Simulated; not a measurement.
Structure data:

```
O Ir
1.0
     3.15357    0.00000    0.00000
     0.00000    4.47149    0.00000
     0.00000    0.00000   25.41729
O Ir
8 4
Direct
  0.50000 0.19122 0.33203
  0.50000 0.80878 0.39931
  0.00000 0.30878 0.42000
  0.00000 0.69122 0.48727
  0.50000 0.19288 0.50881
  0.50000 0.78841 0.57307
  0.00000 0.28763 0.59896
  0.00000 0.63776 0.66797
  0.00000 0.00000 0.36567
  0.50000 0.50000 0.45364
  0.00000 0.99772 0.54245
  0.50000 0.49831 0.63100
```

**What does this file describe?**

This is IrO2. Cell content 4 Ir, 8 O; Z = 4. The numbers of neighbours within bonding distance are Ir 5 to 6 (mean 5.5) and O 2 to 3 (mean 2.8). The contacts within bonding distance build IrO2 layers parallel to (001).

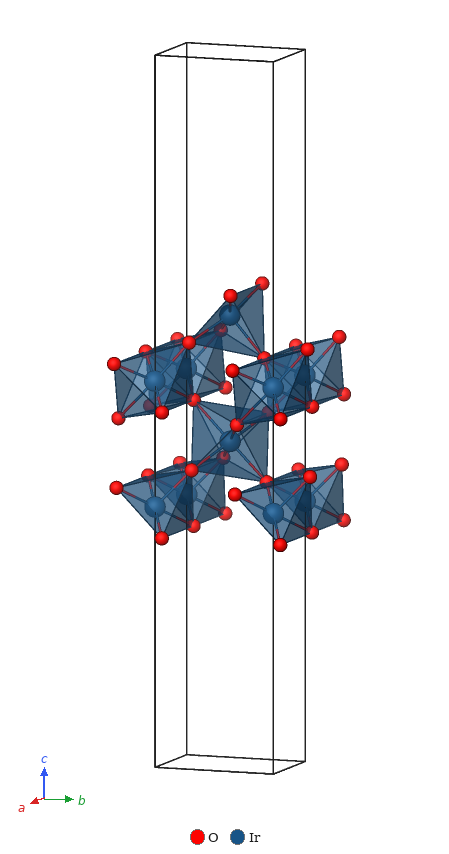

Polyhedral representation of a periodic structure, projected slightly off an axis. The outline marks the simulation cell. Some atoms of the next cells are drawn as well.

The cell started as a structure based on an entry of the Crystallography Open Database, from which, or from its relaxed cell, a slab was cut. The atoms were relaxed in a fixed cell with DFT PBEsol, scalar-relativistic, plane waves, PAW, but for six held in place.

Some atoms or directions were held in place while the rest relaxed, and force components of up to 2.0 eV/Å remain.

A run of the PBEsol relaxation behind this (12 atoms in its input) took 2.9 min (wall time) on 2 threads of Arm Neoverse V1, with a peak memory of 0.85 GiB. Launch command: `dft run input.yaml --threads 2 --pin off --max-ram 5120MiB --backend cpu --events-out ev --progress --plain --runs-dir out`. The host was shared with other jobs. The program was a development build.
